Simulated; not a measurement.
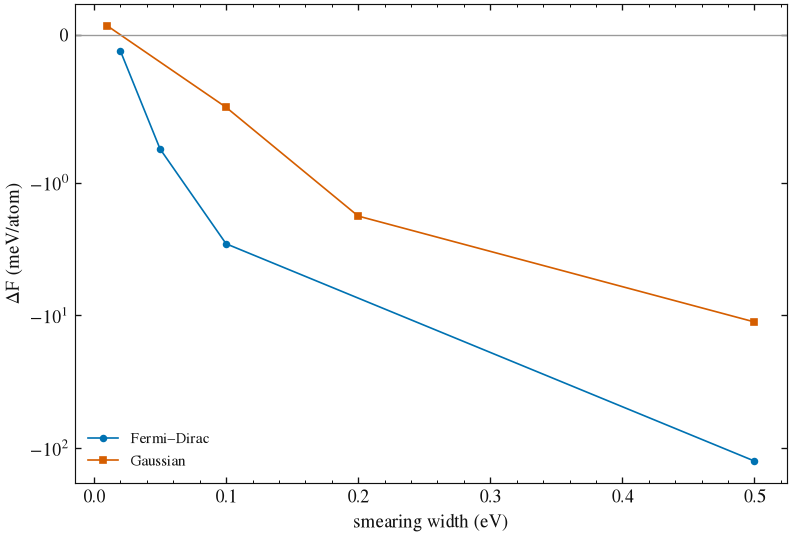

Free energy against smearing width for several smearing schemes.
MoP₂ (Cmc2_1, 6 atoms in the cell); the program, DFT PBE, scalar-relativistic, plane waves, PAW; cutoff 420 eV, 12×12×8 k-mesh.
ΔF is counted from the tetrahedron result.

How far does each scheme shift the free energy at its largest width?

Answer. Fermi–Dirac smearing: −130 meV/atom at 0.5 eV. Gaussian smearing: −11 meV/atom at 0.5 eV. Fermi–Dirac and Gaussian smearing lower the free energy by a term of second order in the width, Fermi–Dirac the more as its tails are broader at the same width; Methfessel–Paxton and cold smearing are built to cancel that term.

Time and hardware: 9 timed runs behind this (PBE single point) needed 36 to 51 s of wall time each (median 40 s), on one thread of Intel Xeon at 2.7 GHz. Shared hosts; development build.
